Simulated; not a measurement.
**TiSb$_{2}$: densities and their changes**

Space group I4/mcm.

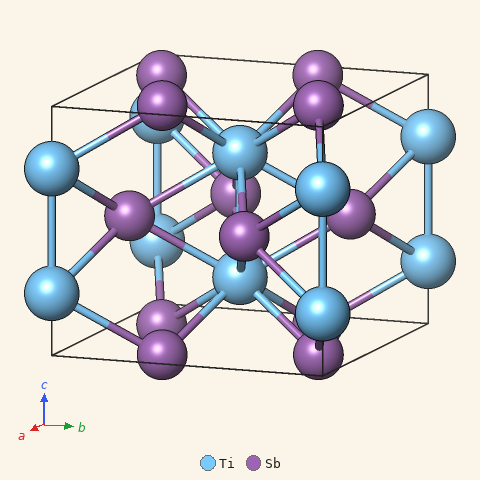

The conventional cell.

The calculation's input:

```
crystal:
  lattice:
    - [-3.33, 3.33, 2.909]
    - [3.33, -3.33, 2.909]
    - [3.33, 3.33, -2.909]
  atoms:
    - { symbol: Ti, position: [0.25, 0.25, 0.0] }
    - { symbol: Ti, position: [0.75, 0.75, 0.0] }
    - { symbol: Sb, position: [0.65156, 0.15156, 0.80312] }
    - { symbol: Sb, position: [0.15156, 0.34844, 0.5] }
    - { symbol: Sb, position: [0.34844, 0.84844, 0.19688] }
    - { symbol: Sb, position: [0.84844, 0.65156, 0.5] }
basis:
  ecutwfc: 420
  fft_grid_basis: typed
kpoints:
  mp_grid: { grid: [8, 8, 8] }
hamiltonian:
  xc: pbe
  pseudopotentials: { kind: paw }
scf:
  occupations: { method: gaussian, width: 0.05 }
output:
  forces: true
  stress: true
  eigenvalues: true
  bader: true
  write_density: true
  volumetric_format: npy
  elf: true
```

Launched as:

```sh
dft run input.yaml --threads 2 --pin off --max-ram 4096MiB --backend cpu --events-out ev --progress --plain --runs-dir out
```

The picture shows the conventional cell (a = 6.66 Å, b = 6.66 Å, c = 5.82 Å, α = 90.00°, β = 90.00°, γ = 90.00°).

These are results of DFT PBE, scalar-relativistic, plane waves, PAW, not measurements.

Core electrons are frozen (PAW), so the maps are meaningful between the atoms, not at the nuclei.

### 1. Bonding charge

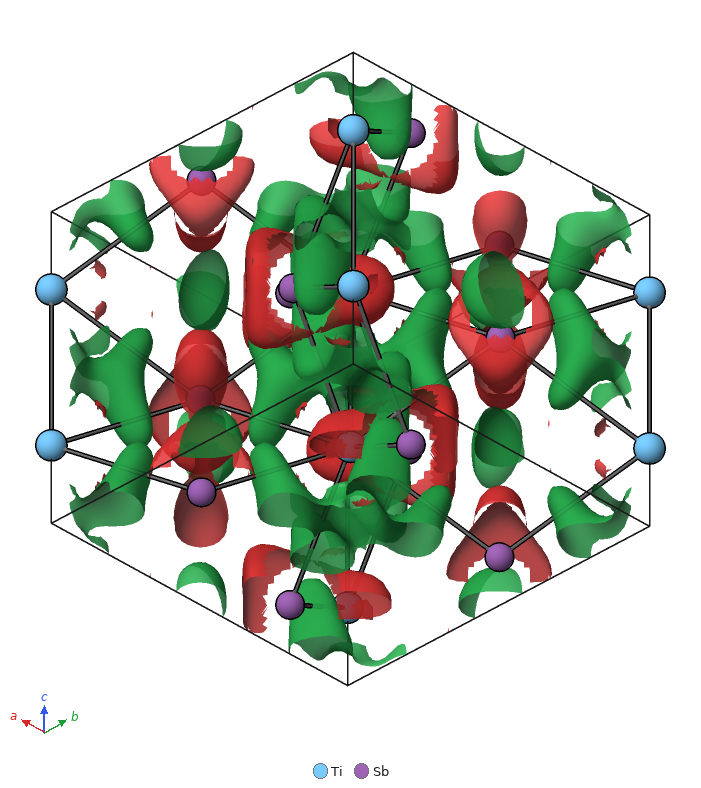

*Bonding charge density, ρ(crystal) − Σ ρ(neutral atoms): green surfaces at +0.03 and red ones at −0.03 e/Å³, in the conventional cell seen at an oblique angle (the regions close to the nuclei are left out). Cores are masked to 1.0 Å (Ti) and 0.9 Å (Sb).*

> What does the deformation density say about the bonding?

Sb–Sb (2.85 Å): Δρ is +0.09 e/Å³ at the midpoint, where it peaks: a build-up of bond charge.
Ti–Ti (2.91 Å): Δρ is +0.05 e/Å³ at the midpoint.
Sb–Ti (2.92 Å): Δρ is +0.04 e/Å³ at the midpoint.
Over the whole cell, outside the masked cores, the largest gain, 0.09 e/Å³, lies 1.4 Å from an antimony nucleus, and the largest loss, 0.05 e/Å³, lies 1.1 Å from an antimony nucleus.
The rearranged charge, half the integral of |Δρ|, is about 0.19 e an atom.
Bader charges: Ti +1.03 and Sb −0.51 e.

### 2. Change of volume

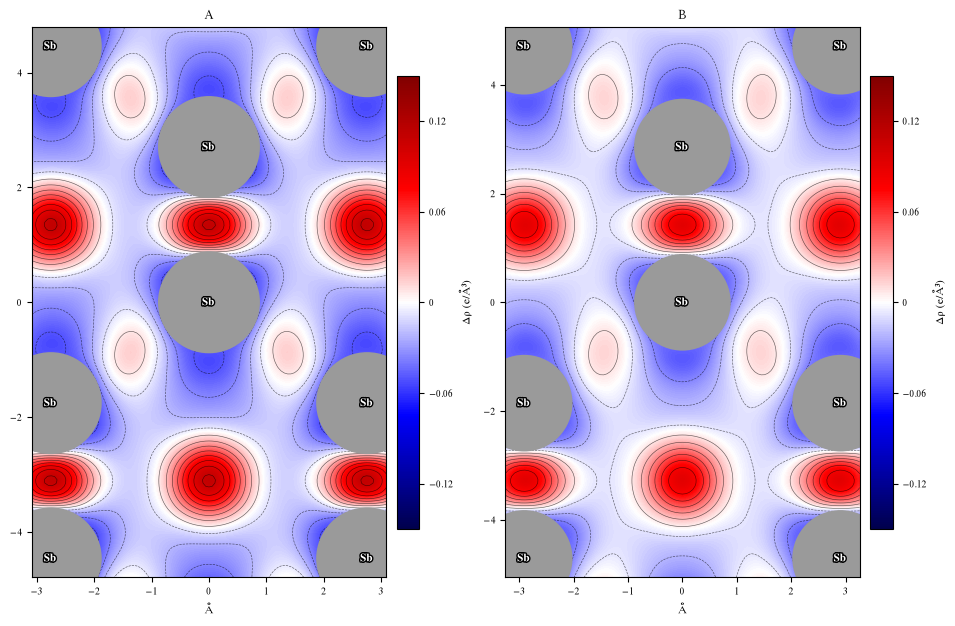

TiSb$_{2}$: deformation density on the (110) plane of the conventional cell at two volumes, with the same fractional coordinates and one colour scale. Grey discs cover the cores.

> How do the two volumes compare, and how does the bonding charge respond?

B is the larger cell: A has 85 % of the volume of B. From B to A, Sb–Sb goes from 2.85 to 2.70 Å, and Δρ at its midpoint from +0.09 to +0.11 e/Å³. The pressure is 2 GPa in B and 24 GPa in A. Bader charges in B: Ti +1.03 and Sb −0.51 e; in A: Ti +0.96 and Sb −0.48 e. The rearranged charge is 0.19 e an atom in B and 0.20 e in A. The scaled cell isn't relaxed: forces reach 0.5 eV/Å.

### 3. Moving an atom

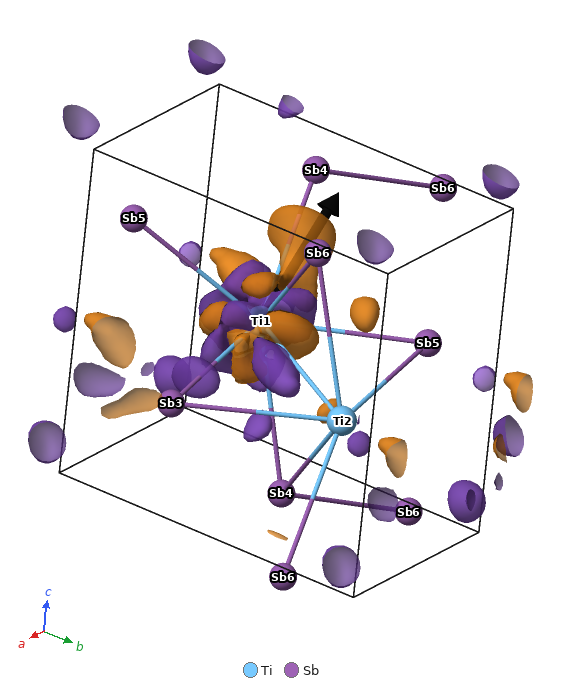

Ti1 was moved by 0.10 Å along [0 1 2] in the axes of the cell drawn (arrow, not to scale). Change of the density less the rigid motion of the neutral atom's own density: orange surfaces at +0.006 and purple ones at −0.006 e/Å³, in the cell of the calculation (origin moved) seen slightly off an axis.

> Describe the electronic response.

About 0.11 e is rearranged in the cell. Outside the cores the largest gain lies at the edge of the masked core of Ti, and the largest loss lies there too, on other sides.

> How much does the computed force on the atom change?

The force on it changes by 0.93 eV/Å along the move, against it: a stiffness of about 9.3 eV/Å² for this sublattice shift.

### 4. Putting it together

Charge passes from Ti (Pauling electronegativity 1.54) to Sb (2.05), the direction that the scale predicts. The two pressures give a mean stiffness −ΔP/Δln V of about 140 GPa over this range, with the atoms held at their fractional positions.

Run times: 62 s (base cell), 56 s (scaled cell) and 2.8 min (moved atom), on 2 threads of Arm Neoverse N1, with other jobs on the host.
